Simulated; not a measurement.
The coordinates of a crystal:

```
CELL_PARAMETERS angstrom
4.07561 0.00000 0.00000
0.00000 4.07561 0.00000
0.00000 0.00000 15.35828
ATOMIC_POSITIONS crystal
Ge 0.50000 0.50000 0.63600
Ge 0.00000 0.00000 0.86400
Ti 0.00000 0.50000 0.00000
Ti 0.50000 0.00000 0.00000
Y 0.50000 0.50000 0.83300
Y 0.00000 0.00000 0.66700
Ge 0.00000 0.00000 0.13600
Ge 0.50000 0.50000 0.36400
Ti 0.50000 0.00000 0.50000
Ti 0.00000 0.50000 0.50000
Y 0.00000 0.00000 0.33300
Y 0.50000 0.50000 0.16700
```

Question: Give a crystallographic description of this input.

Answer: The formula is YTiGe. The structure has I4/mmm (No. 139) symmetry and a body-centred tetragonal lattice. There are 12 atoms in the cell: 4 Y, 4 Ti, 4 Ge. Each Ge is bonded to five Y and four Ti (2.92 to 3.03 Å to Y, 2.92 Å to Ti). Ti is coordinated by four Ge and four Ti in a distorted cubic arrangement (2.92 Å to Ge, 2.88 Å to Ti). Each Y atom is coordinated by five Ge in a distorted square pyramidal arrangement at 2.92 to 3.03 Å. The bonds build a three-dimensional framework.

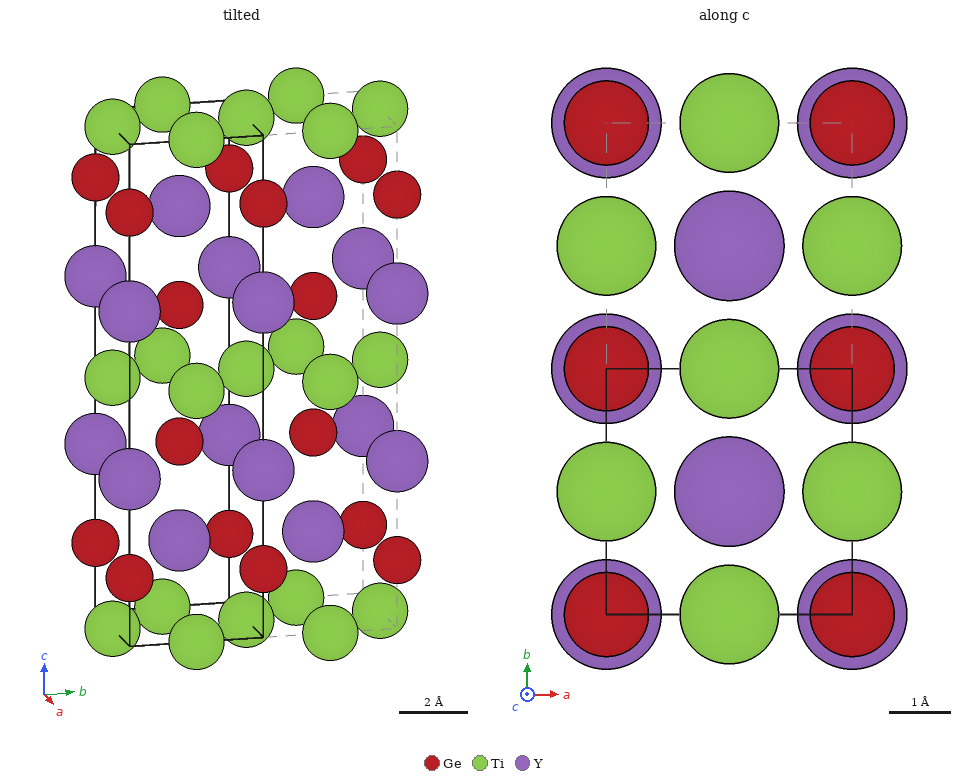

Spheres-only representation of a periodic structure, projected slightly off an axis and along the c axis. The solid frame is a single conventional unit cell within a 1×2×1 block.

The geometry is that of a structure as deposited in the Crystallography Open Database, scaled to 102.0 % of the listed volume, without relaxation. It went into a calculation with the program.

At this level of theory the cell isn't at rest (force components up to 1.2 eV/Å), so its distances can differ from those at equilibrium, the more so the softer the solid.

Time and hardware: the run behind this (6 atoms in its input) took 6.6 min on 2 threads (processor not recorded). The program was a development build.
